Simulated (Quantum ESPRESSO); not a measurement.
Run report: BaMn2As2, band-structure run (part 1 of 2)

System: BaMn2As2 (I4/mmm, 5 atoms in the cell).
Method: Kohn-Sham DFT of a periodic cell, LDA, GBRV 1.5 LDA, spin-polarised (Quantum ESPRESSO 7.5).

The structure derives from a Materials Project entry.

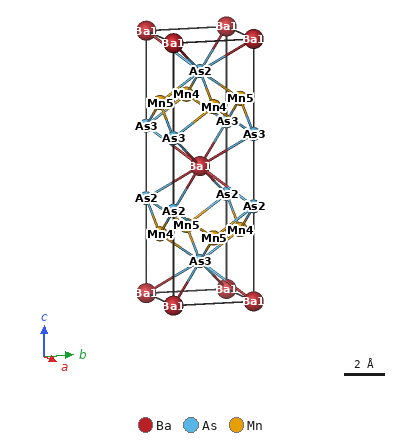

Figure 1. The input geometry (ball-and-stick view of the cell 2 times as large as that of the calculation, set on its symmetry axes, seen slightly off an axis; atoms are numbered from 1 in the order of the input). An atom can appear more than once, as a periodic image.

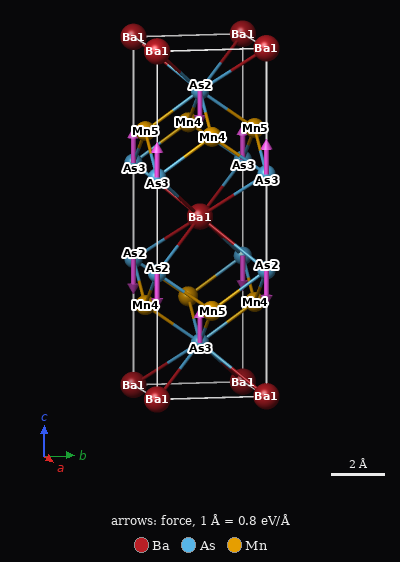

Figure 2. Forces on the atoms as pink arrows (ball-and-stick view of the cell 2 times as large as that of the calculation, set on its symmetry axes, seen slightly off an axis; atoms are numbered from 1 in the order of the input). The largest act on As2, As3 (1.10 eV/Å). The geometry is not a stationary point of this energy.

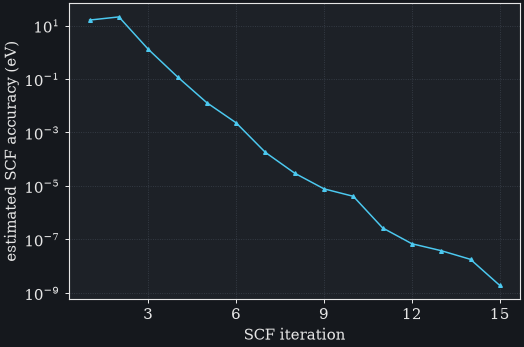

Figure 3. Convergence of the self-consistent field: estimated SCF accuracy against the iteration. The field takes 15 iterations in all.

The input and output of the run follow.

Input file:
```
&CONTROL
  calculation = 'scf'
  prefix = 'pwscf'
  outdir = './tmp'
  pseudo_dir = './pseudo'
  tprnfor = .true.
  tstress = .true.
  disk_io = 'low'
/
&SYSTEM
  ibrav = 0
  celldm(1) = 8
  nat = 5
  ntyp = 3
  ecutwfc = 45
  ecutrho = 360
  nbnd = 37
  occupations = 'smearing'
  smearing = 'fd'
  degauss = 0.00367493
  nspin = 2
  starting_magnetization(1) = 0
  starting_magnetization(2) = 0
  starting_magnetization(3) = 0.2667
/
&ELECTRONS
  conv_thr = 1d-09
  electron_maxstep = 120
  mixing_beta = 0.3
/
ATOMIC_SPECIES
Ba   137.3270 ba_lda_v1.uspp.F.UPF
As    74.9216 as_lda_v1.uspp.F.UPF
Mn    54.9380 mn_lda_v1.5.uspp.F.UPF
CELL_PARAMETERS alat
 -0.5035741596993   0.5035741596993   1.5803981602362
  0.5035741596993  -0.5035741596993   1.5803981602362
  0.5035741596993   0.5035741596993  -1.5803981602362
ATOMIC_POSITIONS crystal
Ba     0.0000000000    0.0000000000    0.0000000000
As     0.3619232800    0.3619232800    0.0000000000
As     0.6380767200    0.6380767200    0.0000000000
Mn     0.2500000000    0.7500000000    0.5000000000
Mn     0.7500000000    0.2500000000    0.5000000000
K_POINTS automatic
9 9 9 0 0 0
```

File bands.in:
```
&CONTROL
  calculation = 'bands'
  prefix = 'pwscf'
  outdir = './tmp'
  pseudo_dir = './pseudo'
  disk_io = 'low'
  verbosity = 'high'
/
&SYSTEM
  ibrav = 0
  celldm(1) = 8
  nat = 5
  ntyp = 3
  ecutwfc = 45
  ecutrho = 360
  nbnd = 37
  occupations = 'smearing'
  smearing = 'fd'
  degauss = 0.00367493
  nspin = 2
  starting_magnetization(1) = 0
  starting_magnetization(2) = 0
  starting_magnetization(3) = 0.2667
/
&ELECTRONS
  conv_thr = 1d-08
  electron_maxstep = 120
  mixing_beta = 0.3
  diago_full_acc = .true.
  startingwfc = 'random'
/
ATOMIC_SPECIES
Ba   137.3270 ba_lda_v1.uspp.F.UPF
As    74.9216 as_lda_v1.uspp.F.UPF
Mn    54.9380 mn_lda_v1.5.uspp.F.UPF
CELL_PARAMETERS alat
 -0.5035741596993   0.5035741596993   1.5803981602362
  0.5035741596993  -0.5035741596993   1.5803981602362
  0.5035741596993   0.5035741596993  -1.5803981602362
ATOMIC_POSITIONS crystal
Ba     0.0000000000    0.0000000000    0.0000000000
As     0.3619232800    0.3619232800    0.0000000000
As     0.6380767200    0.6380767200    0.0000000000
Mn     0.2500000000    0.7500000000    0.5000000000
Mn     0.7500000000    0.2500000000    0.5000000000
K_POINTS crystal
60
 0.0000000000  0.0000000000  0.0000000000 1
-0.0555555556  0.0555555556  0.0000000000 1
-0.1111111111  0.1111111111  0.0000000000 1
-0.1666666667  0.1666666667  0.0000000000 1
-0.2222222222  0.2222222222  0.0000000000 1
-0.2777777778  0.2777777778  0.0000000000 1
-0.3333333333  0.3333333333  0.0000000000 1
-0.3888888889  0.3888888889  0.0000000000 1
-0.4444444444  0.4444444444  0.0000000000 1
-0.5000000000  0.5000000000  0.0000000000 1
-0.5000000000  0.5000000000 -0.0507649365 1
-0.4625637447  0.4625637447 -0.0882011917 1
-0.4251274894  0.4251274894 -0.1256374470 1
-0.3876912341  0.3876912341 -0.1630737023 1
-0.3502549788  0.3502549788 -0.2005099576 1
-0.3128187235  0.3128187235 -0.2379462129 1
-0.2753824682  0.2753824682 -0.2753824682 1
-0.2360421156  0.2360421156 -0.2360421156 1
-0.1967017630  0.1967017630 -0.1967017630 1
-0.1573614104  0.1573614104 -0.1573614104 1
-0.1180210578  0.1180210578 -0.1180210578 1
-0.0786807052  0.0786807052 -0.0786807052 1
-0.0393403526  0.0393403526 -0.0393403526 1
 0.0000000000  0.0000000000  0.0000000000 1
 0.1250000000  0.1250000000 -0.1250000000 1
 0.2500000000  0.2500000000 -0.2500000000 1
 0.3750000000  0.3750000000 -0.3750000000 1
 0.5000000000  0.5000000000 -0.5000000000 1
 0.4625637447  0.5374362553 -0.5374362553 1
 0.4251274894  0.5748725106 -0.5748725106 1
 0.3876912341  0.6123087659 -0.6123087659 1
 0.3502549788  0.6497450212 -0.6497450212 1
 0.3128187235  0.6871812765 -0.6871812765 1
 0.2753824682  0.7246175318 -0.7246175318 1
 0.1376912341  0.6123087659 -0.6123087659 1
 0.0000000000  0.5000000000 -0.5000000000 1
-0.0312500000  0.5312500000 -0.4687500000 1
-0.0625000000  0.5625000000 -0.4375000000 1
-0.0937500000  0.5937500000 -0.4062500000 1
-0.1250000000  0.6250000000 -0.3750000000 1
-0.1562500000  0.6562500000 -0.3437500000 1
-0.1875000000  0.6875000000 -0.3125000000 1
-0.2187500000  0.7187500000 -0.2812500000 1
-0.2500000000  0.7500000000 -0.2500000000 1
-0.0996175318  0.8496175318 -0.3750000000 1
 0.0507649365  0.9492350635 -0.5000000000 1
 0.0916044877  0.9083955123 -0.5000000000 1
 0.1324440389  0.8675559611 -0.5000000000 1
 0.1732835901  0.8267164099 -0.5000000000 1
 0.2141231414  0.7858768586 -0.5000000000 1
 0.2549626926  0.7450373074 -0.5000000000 1
 0.2958022438  0.7041977562 -0.5000000000 1
 0.3366417951  0.6633582049 -0.5000000000 1
 0.3774813463  0.6225186537 -0.5000000000 1
 0.4183208975  0.5816791025 -0.5000000000 1
 0.4591604488  0.5408395512 -0.5000000000 1
 0.5000000000  0.5000000000 -0.5000000000 1
-0.5000000000  0.5000000000  0.0000000000 1
-0.3750000000  0.6250000000 -0.1250000000 1
-0.2500000000  0.7500000000 -0.2500000000 1
```

Launch command:
```bash
OMP_NUM_THREADS=1 mpirun -n 2 pw.x -nk 2 -in pw.in > pw.out
OMP_NUM_THREADS=1 mpirun -n 2 pw.x -nk 2 -in bands.in > bands.out
```

Log:
```
This program is part of the open-source Quantum ESPRESSO suite
     for quantum simulation of materials; please cite
         "P. Giannozzi et al., J. Phys.:Condens. Matter 21 395502 (2009);
         "P. Giannozzi et al., J. Phys.:Condens. Matter 29 465901 (2017);
         "P. Giannozzi et al., J. Chem. Phys. 152 154105 (2020);
          URL
     in publications or presentations arising from this work. More details at

     Message from routine setup:
     using ibrav=0 with symmetry is DISCOURAGED, use correct ibrav instead

     K-points division:     npool     =       2
     Subspace diagonalization in iterative solution of the eigenvalue problem:
     a serial algorithm will be used

     G-vector sticks info
     --------------------
     sticks:   dense  smooth     PW     G-vecs:    dense   smooth      PW
     Sum        4131    2069    641                94713    33541    5805

     Using Slab Decomposition

     bravais-lattice index     =            0
     lattice parameter (alat)  =       8.0000  a.u.
     unit-cell volume          =     820.7735 (a.u.)^3
     number of atoms/cell      =            5
     number of atomic types    =            3
     number of electrons       =        50.00
     number of Kohn-Sham states=           37
     kinetic-energy cutoff     =      45.0000  Ry
     charge density cutoff     =     360.0000  Ry
     scf convergence threshold =      1.0E-09
     mixing beta               =       0.3000
     number of iterations used =            8  plain     mixing
     Exchange-correlation=  SLA  PZ   NOGX NOGC
                           (   1   1   0   0   0   0   0)

     celldm(1)=   8.000000  celldm(2)=   0.000000  celldm(3)=   0.000000
     celldm(4)=   0.000000  celldm(5)=   0.000000  celldm(6)=   0.000000

     crystal axes: (cart. coord. in units of alat)
               a(1) = (  -0.503574   0.503574   1.580398 )
               a(2) = (   0.503574  -0.503574   1.580398 )
               a(3) = (   0.503574   0.503574  -1.580398 )

     reciprocal axes: (cart. coord. in units 2 pi/alat)
               b(1) = ( -0.000000  0.992902  0.316376 )
               b(2) = (  0.992902 -0.000000  0.316376 )
               b(3) = (  0.992902  0.992902  0.000000 )

     PseudoPot. # 1 for Ba read from file:
     ba_lda_v1.uspp.F.UPF
     Pseudo is Ultrasoft + core correction, Zval = 10.0
     Generated by new atomic code, or converted to UPF format
     Using radial grid of  907 points,  7 beta functions with:
                l(1) =   0
                l(2) =   0
                l(3) =   1
                l(4) =   1
                l(5) =   2
                l(6) =   2
                l(7) =   3
     Q(r) pseudized with  6 coefficients,  rinner =    1.700   1.700   1.700
                                                       1.700   1.700   1.700
                                                       1.700

     PseudoPot. # 2 for As read from file:
     as_lda_v1.uspp.F.UPF
     Pseudo is Ultrasoft + core correction, Zval =  5.0
     Generated by new atomic code, or converted to UPF format
     Using radial grid of  875 points,  6 beta functions with:
                l(1) =   0
                l(2) =   0
                l(3) =   1
                l(4) =   1
                l(5) =   2
                l(6) =   2
     Q(r) pseudized with  8 coefficients,  rinner =    1.300   1.300   1.300
                                                       1.300   1.300

     PseudoPot. # 3 for Mn read from file:
     mn_lda_v1.5.uspp.F.UPF
     Pseudo is Ultrasoft + core correction, Zval = 15.0
     Generated by new atomic code, or converted to UPF format
     Using radial grid of  859 points,  6 beta functions with:
                l(1) =   0
                l(2) =   0
                l(3) =   1
                l(4) =   1
                l(5) =   2
                l(6) =   2
     Q(r) pseudized with  8 coefficients,  rinner =    0.950   0.950   0.950
                                                       0.950   0.950

     atomic species   valence    mass     pseudopotential
     Ba               10.00   137.32700     Ba( 1.00)
     As                5.00    74.92160     As( 1.00)
     Mn               15.00    54.93800     Mn( 1.00)

     Starting magnetic structure
     atomic species   magnetization
     Ba              0.000
     As              0.000
     Mn              0.267

     16 Sym. Ops., with inversion, found

   Cartesian axes

     site n.     atom                  positions (alat units)
         1        Ba     tau(   1) = (   0.0000000   0.0000000   0.0000000  )
         2        As     tau(   2) = (   0.0000000   0.0000000   1.1439658  )
         3        As     tau(   3) = (   0.0000000   0.0000000   2.0168305  )
         4        Mn     tau(   4) = (   0.5035742   0.0000000   0.7901991  )
         5        Mn     tau(   5) = (   0.0000000   0.5035742   0.7901991  )

     number of k points=    75  Fermi-Dirac smearing, width (Ry)=  0.0037
                       cart. coord. in units 2pi/alat
        k(    1) = (   0.0000000   0.0000000   0.0000000), wk =   0.0013717
        k(    2) = (   0.1103225   0.1103225   0.0000000), wk =   0.0054870
        k(    3) = (   0.2206450   0.2206450   0.0000000), wk =   0.0054870
        k(    4) = (   0.3309675   0.3309675   0.0000000), wk =   0.0054870
        k(    5) = (   0.4412900   0.4412900   0.0000000), wk =   0.0054870
        k(    6) = (   0.1103225  -0.0000000   0.0351529), wk =   0.0109739
        k(    7) = (   0.2206450   0.1103225   0.0351529), wk =   0.0219479
        k(    8) = (   0.3309675   0.2206450   0.0351529), wk =   0.0219479
        k(    9) = (   0.4412900   0.3309675   0.0351529), wk =   0.0219479
        k(   10) = (   0.5516125   0.4412900   0.0351529), wk =   0.0109739
        k(   11) = (   0.2206450  -0.0000000   0.0703058), wk =   0.0109739
        k(   12) = (   0.3309675   0.1103225   0.0703058), wk =   0.0219479
        k(   13) = (   0.4412900   0.2206450   0.0703058), wk =   0.0219479
        k(   14) = (   0.5516125   0.3309675   0.0703058), wk =   0.0219479
        k(   15) = (   0.1103225  -0.1103225   0.0703058), wk =   0.0109739
        k(   16) = (   0.3309675  -0.0000000   0.1054587), wk =   0.0109739
        k(   17) = (   0.4412900   0.1103225   0.1054587), wk =   0.0219479
        k(   18) = (   0.5516125   0.2206450   0.1054587), wk =   0.0219479
        k(   19) = (   0.6619349   0.3309675   0.1054587), wk =   0.0109739
        k(   20) = (   0.1103225  -0.2206450   0.1054587), wk =   0.0219479
        k(   21) = (   0.4412900  -0.0000000   0.1406115), wk =   0.0109739
        k(   22) = (   0.5516125   0.1103225   0.1406115), wk =   0.0219479
        k(   23) = (   0.6619349   0.2206450   0.1406115), wk =   0.0219479
        k(   24) = (   0.1103225  -0.3309675   0.1406115), wk =   0.0219479
        k(   25) = (   0.2206450  -0.2206450   0.1406115), wk =   0.0109739
        k(   26) = (   0.2206450   0.2206450   0.0703058), wk =   0.0109739
        k(   27) = (   0.3309675   0.3309675   0.0703058), wk =   0.0109739
        k(   28) = (   0.4412900   0.4412900   0.0703058), wk =   0.0109739
        k(   29) = (  -0.0000000  -0.0000000   0.0703058), wk =   0.0027435
        k(   30) = (   0.3309675   0.2206450   0.1054587), wk =   0.0219479
        k(   31) = (   0.4412900   0.3309675   0.1054587), wk =   0.0219479
        k(   32) = (   0.5516125   0.4412900   0.1054587), wk =   0.0109739
        k(   33) = (   0.0000000  -0.1103225   0.1054587), wk =   0.0109739
        k(   34) = (   0.4412900   0.2206450   0.1406115), wk =   0.0219479
        k(   35) = (   0.5516125   0.3309675   0.1406115), wk =   0.0219479
        k(   36) = (  -0.0000000  -0.2206450   0.1406115), wk =   0.0109739
        k(   37) = (   0.1103225  -0.1103225   0.1406115), wk =   0.0109739
        k(   38) = (   0.6619349   0.3309675   0.1757644), wk =   0.0109739
        k(   39) = (   0.0000000  -0.3309675   0.1757644), wk =   0.0109739
        k(   40) = (   0.1103225  -0.2206450   0.1757644), wk =   0.0219479
        k(   41) = (  -0.0000000   0.5516125  -0.1054587), wk =   0.0109739
        k(   42) = (  -0.8825799  -0.3309675  -0.1054587), wk =   0.0219479
        k(   43) = (  -0.7722574  -0.2206450  -0.1054587), wk =   0.0109739
```

Time and hardware: the LDA band structure behind this (5 atoms in its input) took 29 min of wall time on 2 MPI ranks of Intel Xeon Platinum 8259CL (Skylake/Cascade Lake). The host was shared with other jobs, which can slow a run.
